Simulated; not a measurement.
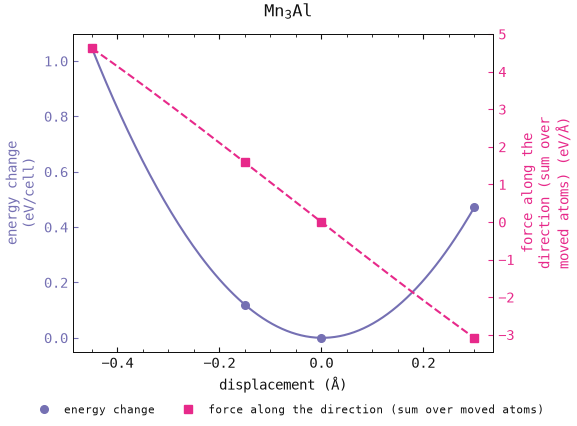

**Figure.** Energy change and force along the direction (sum over moved atoms) against displacement for Mn₃Al, space group Fm-3m (No. 225).

The energy rises on both sides of the starting structure, which is therefore the lowest of these points. The energy change is 1.05 eV/cell at displacement −0.45 Å and 0.47 eV/cell at 0.30 Å; the lowest computed point is at displacement 0.00 Å (0.00 eV/cell). The force along the direction (sum over moved atoms) falls from 4.62 eV/Å at displacement −0.45 Å to −3.08 eV/Å at 0.30 Å, and changes sign near 0.00 Å.

Calculation: one atom of a crystal moved along a line, all else fixed, by plane-wave density functional theory with PAW datasets, free energies less that of the undisturbed cell; scalar-relativistic. Level: PBEsol, collinear spin.

wave cutoff 420 eV; k mesh 14×14×14; occupations Gaussian; smearing width 0.15 eV; k shift (0, 0, 0) (mesh steps); start relaxed; moved atom 1; direction (0.7071, −0.7071, 0) (Cartesian unit vector).

The given structure:
```
CELL_PARAMETERS angstrom
0.00000 2.84171 2.84171
2.84171 0.00000 2.84171
2.84171 2.84171 0.00000
ATOMIC_POSITIONS crystal
Mn 0.75000 0.75000 0.75000
Mn 0.25000 0.25000 0.25000
Mn 0.00000 0.00000 0.00000
Al 0.50000 0.50000 0.50000
```

Limits of the calculation: state may not be the lowest.

Time and hardware: 4 of the runs behind this (PBEsol single point; inputs of 4 atoms) needed 18 s to 3.5 min of wall time each, on 1 to 2 threads of Arm Neoverse V1 or Intel Xeon 6975P-C (Granite Rapids). Launch command of the longest: `dft run input.yaml --threads 1 --pin off --max-ram 2560MiB --backend cpu --events-out ev --progress --plain --runs-dir out`. The hosts were shared, so the times are rough. The program was a development build.
